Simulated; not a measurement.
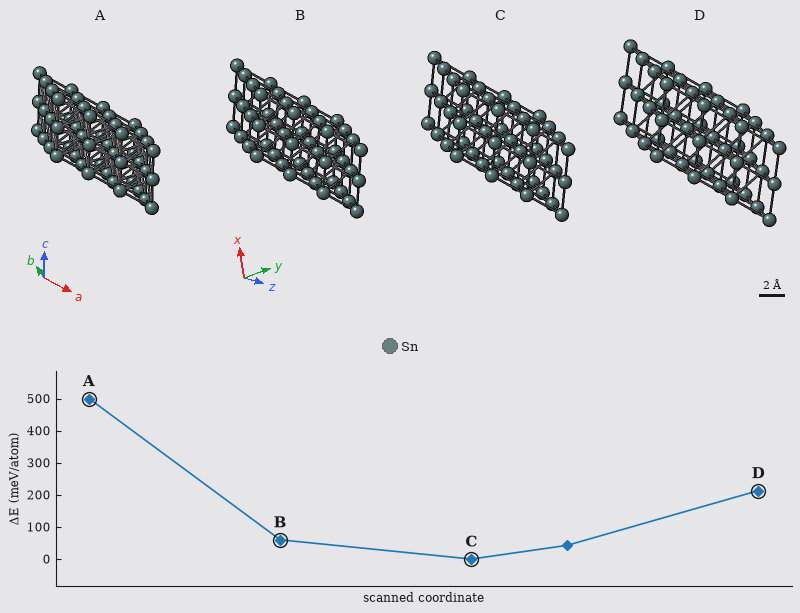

A scan of a crystal of Sn (Im-3m) along one coordinate. x, y and z are the Cartesian axes of the input. The picture is a ball-and-stick view of the cell of the calculation, repeated 3 × 3 × 2 with one cell outlined, seen slightly off an axis.

Computed with DFT PBEsol, scalar-relativistic, plane waves, PAW. Set-up: plane-wave cutoff 420 eV; k-point mesh 18 × 18 × 18; occupations gaussian; smearing width 0.15 eV; no spin polarisation. Energies (free energies at the smearing named) are counted from the cell as listed in its source, which wasn't relaxed.

Q: Which coordinate changes from frame to frame?

A: The cell is strained equally along x and y, with the atoms kept at their fractional coordinates. In the frames the strain is −0.15 (A), −0.075 (B), 0.00 (C), 0.1125 (D). Of the computed points the lowest is at the strain 0.00, 0 meV/atom. The unrelaxed reference is under a pressure of −1.9 GPa, which tilts the curve. The distortion takes the space group from Im-3m to I4/mmm. At the strain −0.15 the cell of the drawing goes a 3.282 → 2.963 Å, b 3.282 → 2.963 Å, c 3.282 → 2.963 Å, α 109.5° → 114.1°, β 109.5° → 114.1°, γ 109.5° → 100.5°.

Time and hardware: 5 of the runs behind this (PBEsol single point) took 4.7 to 9.5 s of wall time each (median 6 s), on one thread of Arm Neoverse V1 (where recorded). Some hosts were shared, so the times are rough. The program was a development build.
